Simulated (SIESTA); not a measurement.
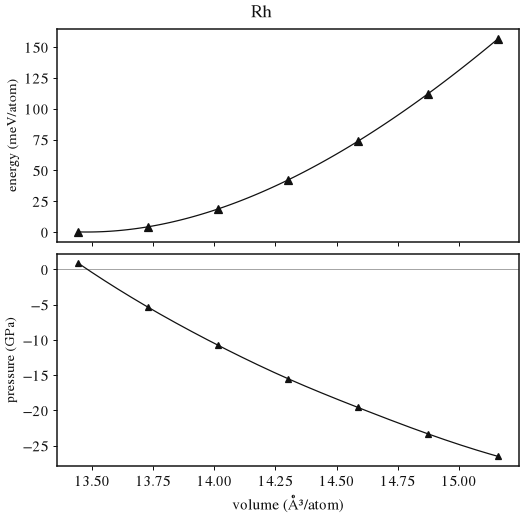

The plot gives the computed energy and pressure against volume for Rh, space group P6_3/mmc (No. 194).

Cell as given: a = 2.731 Å, b = 2.731 Å, c = 4.428 Å, α = 90.00°, β = 90.00°, γ = 120.00°; 2 atoms.

How it was computed, with SIESTA 5.4.2: DFT in numerical atomic orbitals with pseudopotentials, no spin polarisation; energies at scaled volumes of the given cell, shape and fractions fixed, counted from the fit's minimum, third-order Birch-Murnaghan fit. Level: LDA.

k mesh 11×11×6; occupations Fermi–Dirac; smearing width 0.05 eV; potentials PseudoDojo 0.4 standard, converted to PSML, two zetas on semicore shells; program settings basis DZP, mesh cutoff 800 Ry.

Tabulate the plotted points.

```tsv
volume (Å³/atom)	energy (meV/atom)	pressure (GPa)
13.44	0	0.88
13.73	4	-5.37
14.02	19	-10.76
14.30	42	-15.50
14.59	74	-19.58
14.87	112	-23.32
15.16	157	-26.51
```

Keep in mind: the fit and the printed pressures may not fully agree, or the minimum may lie near the end of the range; mulliken charges mean little with such far-reaching orbitals; the atomic fractions, and in a volume scan the shape, are frozen while scaling, which makes layered, chain and framework solids too stiff.

A run of the LDA equation of state behind this (2 atoms in its input) took 4.3 min on one thread of AMD EPYC 9R45 (Zen 5). The host was shared with other jobs.
